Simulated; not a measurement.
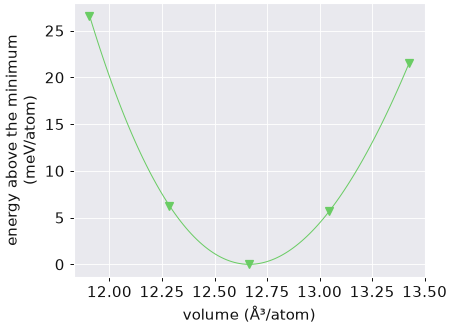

The plot gives the computed energy above the minimum against volume for Ti₃AlC₂, space group P6_3/mmc (No. 194).

Cell as given: a = 3.069 Å, b = 3.069 Å, c = 18.632 Å, α = 90.00°, β = 90.00°, γ = 120.00°; 12 atoms.

Calculation: third-order Birch-Murnaghan fit to density functional energies at scaled volumes of the given relaxed cell, shape and atoms relaxed at each volume (as far as symmetry leaves them free); energies count from the fitted minimum; plane waves with PAW datasets, Γ-centred k mesh. Level: r2SCAN, no spin polarisation.

- wave cutoff: 500 eV
- k mesh: 12×12×2
- occupations: Gaussian
- smearing width: 0.1 eV

Tabulate the plotted points.

| volume (Å³/atom) | energy above the minimum (meV/atom) |
| --- | --- |
| 11.905 | 26.6 |
| 12.285 | 6.3 |
| 12.665 | 0.0 |
| 13.045 | 5.7 |
| 13.425 | 21.5 |

Cost: 5 of the runs behind this (inputs of 12 atoms) needed 79 s to 4.1 min of wall time each (median 3.4 min), on 2 threads of Intel Xeon at 2.5 GHz (Skylake/Cascade Lake) or virtual AMD Turin (Zen 5). The hosts were shared with other jobs. The program was a development build.
